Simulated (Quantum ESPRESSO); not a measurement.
# Energy of CoSi along an even scaling of the cell

System: CoSi (Pm-3m, 2 atoms in the cell).
Method: Kohn-Sham DFT of a periodic cell, PBE, SSSP 1.3 efficiency PBE, spin-polarised (Quantum ESPRESSO 7.5).

The 7 runs differ only in the geometry, by an even scaling of the cell at fixed fractional positions. The structure derives from a Materials Project entry.

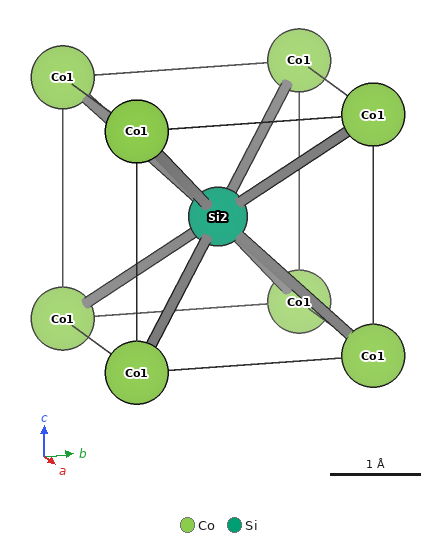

Figure 1. The structure of run 4 (ball-and-stick view of the cell of the calculation, seen slightly off an axis; atoms are numbered from 1 in the order of the input).

**Input file of run 4**
```
&CONTROL
  calculation = 'scf'
  prefix = 'pwscf'
  outdir = './tmp'
  pseudo_dir = './pseudo'
  tprnfor = .true.
  tstress = .true.
  disk_io = 'low'
/
&SYSTEM
  ibrav = 0
  nat = 2
  ntyp = 2
  ecutwfc = 55
  ecutrho = 440
  nbnd = 20
  occupations = 'smearing'
  smearing = 'fd'
  degauss = 0.00367493
  nspin = 2
  starting_magnetization(1) = 0.1176
  starting_magnetization(2) = 0
/
&ELECTRONS
  conv_thr = 4d-10
  electron_maxstep = 120
  mixing_beta = 0.3
/
ATOMIC_SPECIES
Co    58.9332 Co_pbe_v1.2.uspp.F.UPF
Si    28.0850 Si.pbe-n-rrkjus_psl.1.0.0.UPF
CELL_PARAMETERS angstrom
   2.7813340000    0.0000000000    0.0000000000
   0.0000000000    2.7813340000    0.0000000000
   0.0000000000    0.0000000000    2.7813340000
ATOMIC_POSITIONS crystal
Co     0.0000000000    0.0000000000    0.0000000000
Si     0.5000000000    0.5000000000    0.5000000000
K_POINTS automatic
10 10 10 0 0 0
```

**File pp_density.in of run 4**
```
&INPUTPP
  prefix = 'pwscf'
  outdir = './tmp'
  filplot = 'density.dat'
  plot_num = 0
/
&PLOT
  nfile = 1
  filepp(1) = 'density.dat'
  iflag = 3
  output_format = 6
  fileout = 'density.cube'
/
```

**File pp_potential.in of run 4**
```
&INPUTPP
  prefix = 'pwscf'
  outdir = './tmp'
  filplot = 'potential.dat'
  plot_num = 11
/
&PLOT
  nfile = 1
  filepp(1) = 'potential.dat'
  iflag = 3
  output_format = 6
  fileout = 'potential.cube'
/
```

**File pp_spin.in of run 4**
```
&INPUTPP
  prefix = 'pwscf'
  outdir = './tmp'
  filplot = 'spin.dat'
  plot_num = 6
/
&PLOT
  nfile = 1
  filepp(1) = 'spin.dat'
  iflag = 3
  output_format = 6
  fileout = 'spin.cube'
/
```

Command:
```bash
OMP_NUM_THREADS=1 pw.x -in pw.in > pw.out
OMP_NUM_THREADS=1 pp.x -in pp_density.in > pp_density.out
OMP_NUM_THREADS=1 pp.x -in pp_potential.in > pp_potential.out
OMP_NUM_THREADS=1 pp.x -in pp_spin.in > pp_spin.out
```

Run 5 has the same physical settings and fractional positions; its lattice vectors (Å) are:
```
   2.799754    0.000000    0.000000
   0.000000    2.799754    0.000000
   0.000000    0.000000    2.799754
```

**Results, with one run withheld**

| run | volume per atom (Å³) | free energy per atom, from the lowest run given (meV) | pressure (GPa) |
| --- | --- | --- | --- |
| 1 | 10.112 | 31.71 | 15.57 |
| 2 | 10.328 | 14.38 | 10.14 |
| 3 | 10.543 | 3.97 | 5.15 |
| 4 | 10.758 | 0.00 | 0.60 |
| 5 | 10.973 | ? | ? |
| 6 | 11.188 | 8.99 | −7.25 |
| 7 | 11.403 | 20.84 | −10.50 |

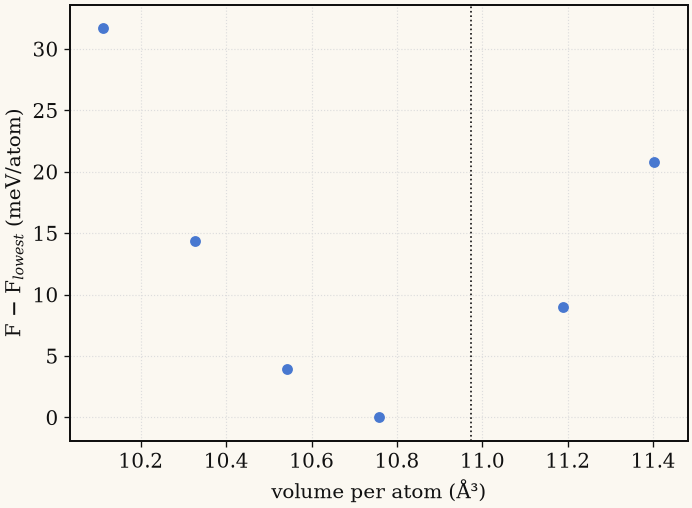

Figure 2. Free energy per atom of the runs given; the dotted line marks run 5.

What should run 5 give?

A cubic polynomial in V^(−2/3) (the Birch–Murnaghan form), fitted to the 6 runs given, misses them by at most 0.06 meV per atom. With x = V^(−2/3) − 0.20586 Å⁻², it reads F = 0.43298 + 867.26 x + 3.8427e+05 x² − 3.1783e+05 x³ (meV per atom). At run 5 it gives 1.85 meV per atom, and the run itself gives 1.86. The slope of the fit gives a pressure −dF/dV of −3.38 GPa there, and the run prints −3.50 GPa. The two needn't agree exactly: the fit is approximate, and the printed stress is taken on a finite basis. The fit has its minimum at 10.795 Å³ per atom, where V d²F/dV² gives 213 GPa: the bulk modulus at this level, since symmetry fixes the shape and the positions.

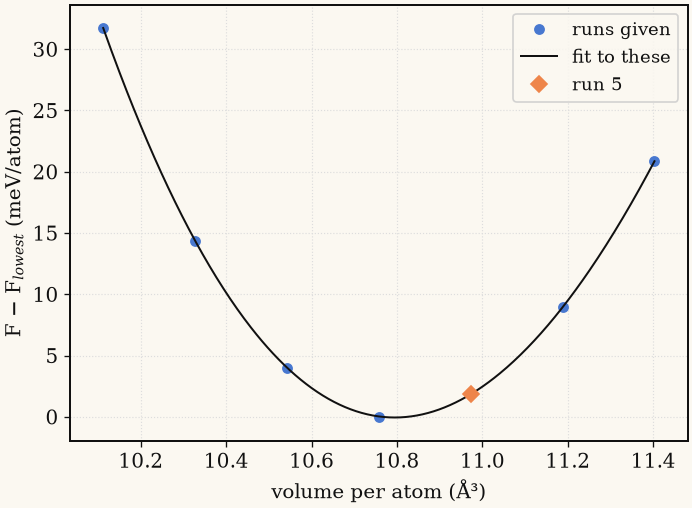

Figure 3. The fit and the withheld run.

**Some lines of the output (run 5)**
```
[...]
     total energy              =    -309.96342380 Ry
     total energy              =    -309.96524098 Ry
     total energy              =    -309.96473655 Ry
     total energy              =    -309.96489249 Ry
     total energy              =    -309.96493464 Ry
     total energy              =    -309.96493469 Ry
     total energy              =    -309.96493724 Ry
     total energy              =    -309.96493732 Ry
     total energy              =    -309.96493734 Ry
     the Fermi energy is    16.9565 ev
!    total energy              =    -309.96493734 Ry
     The total energy is F=E-TS. E is the sum of the following terms:
     Computing stress (Cartesian axis) and pressure
          total   stress  (Ry/bohr**3)                   (kbar)     P=      -34.97
```

Time and hardware: 7 timed runs behind this (PBE single point; inputs of 2 atoms) took 48 to 62 s of wall time each (median 51 s), on one thread of AMD EPYC 7R43 (Zen 3). The hosts were shared, so the times are rough.
